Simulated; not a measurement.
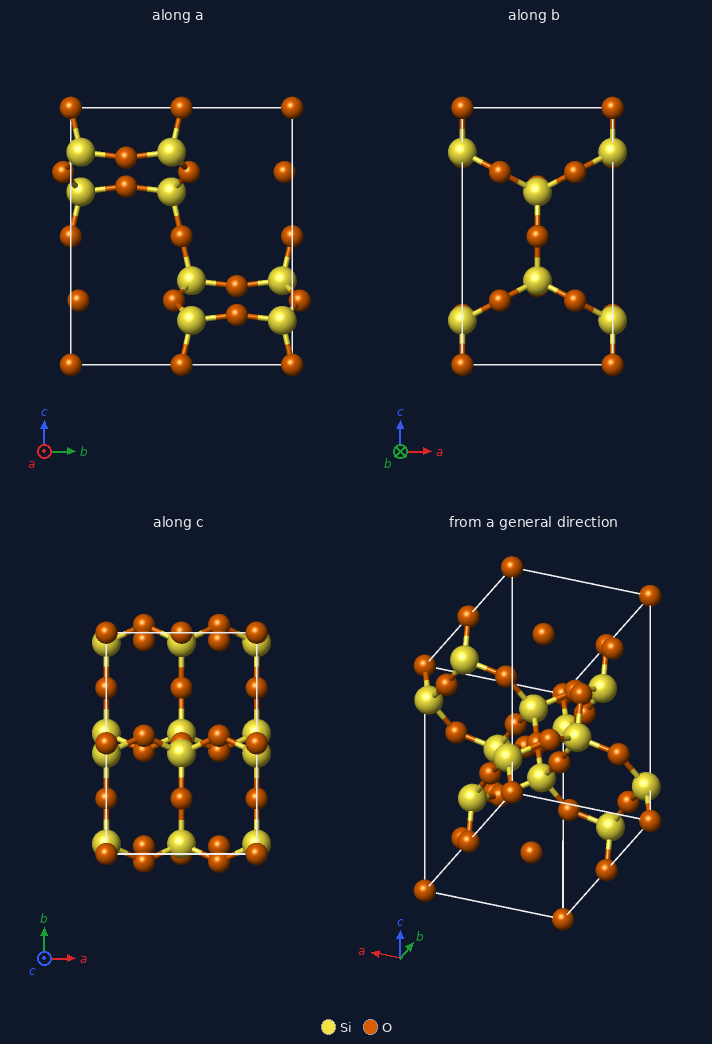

The figure gives a ball-and-stick picture of the atoms, viewed along the a axis, along the b axis, along the c axis and from a general direction. The conventional unit cell is outlined; an atom on or near a face, edge or corner is repeated at each equivalent position.

Pairs joined by sticks: O–Si up to 2.05 Å (cut-off distances).

Read off the composition.

Answer. SiO2. The cell holds 8 Si, 16 O, counting shared atoms by their share.

What lattice type does the structure have?

Answer. Body-centred orthorhombic.

How many neighbours does Si have, and of what kind?

Answer. Four O in a tetrahedral arrangement.

What lies around O?

Answer. Each O has two Si.

Is the bonded network molecular, chain-like, layered or three-dimensional?

Answer. The bonds build a three-dimensional framework.

The starting point was a structure listed in the Materials Project. Earlier steps of the study, as a rule a relaxation of our own, may have changed the cell and positions, so they can lie some per cent off the listed ones. The program was used for an electronic-structure calculation on it.

Time and hardware: the run behind this (12 atoms in its input, 3 SCF iterations) took 18 s on 2 threads of Intel Xeon Platinum 8559C (Emerald Rapids), with a peak memory of 0.61 GiB. The host was shared, so the time is rough. The program was a development build.
